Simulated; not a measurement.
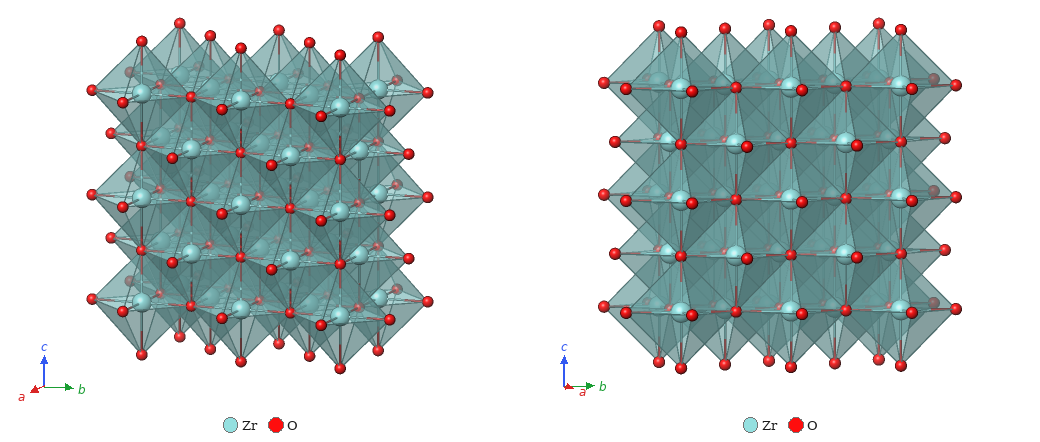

Polyhedra are drawn about Zr (bonds: O–Zr below 2.6 Å); other atoms are plain spheres. Two views of the same piece.

ZrO (space group Fm-3m, No. 225): a calculation's input that goes back to an entry of the Crystallography Open Database (an earlier step may have relaxed or displaced it).

Sharing among the drawn polyhedra:

```json
{"site": "Zr", "polyhedron": "ZrO6 octahedron", "corner-sharing neighbours": "6", "edge-sharing": "12", "face-sharing": "0", "bond (Å)": "2.31"}
```

They form a three-dimensional framework of corner- and edge-sharing octahedra.

Time and hardware: the PBE single point behind this (16 atoms in its input) took 2.3 s of wall time on 4 threads of AMD EPYC 7R43 (Zen 3). The host was shared with other jobs. The program was a development build.
